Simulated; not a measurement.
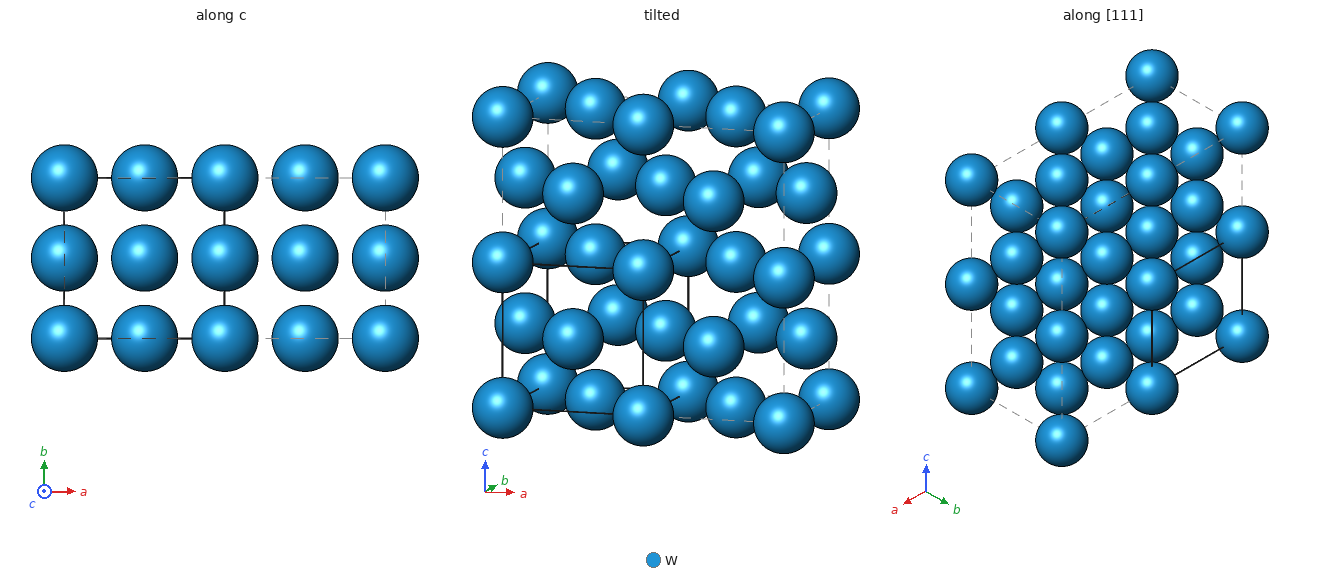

Spheres-only representation of a periodic structure, projected along the c axis, slightly off an axis and along [111]. The drawing covers 2×1×2 cells, and the solid lines enclose one conventional unit cell. Cell: a = 3.999 Å, b = 3.999 Å, c = 3.999 Å, α = 90.00°, β = 90.00°, γ = 90.00°.

- The element is tungsten.
- Space group Fm-3m (No. 225), lattice face-centred cubic.
- It adopts the structure known as face-centred cubic (Cu type).
- The cell holds four atoms.
- The neighbours of W are twelve W in a cuboctahedral arrangement at about 2.8 Å.

Provenance: a structure as deposited in the Crystallography Open Database. The cell was then strained or its atoms displaced on purpose. A calculation with the program used it as input.

At this level of theory the cell isn't at rest (compressed, at 8 GPa), so its distances can differ from those at equilibrium, the more so the softer the solid.

Timing: the PBE single point behind this took 1.1 s of wall time on one thread of Intel Xeon 6975P-C (Granite Rapids), with a peak memory of 0.38 GiB. The host was shared, and the program was a development build.
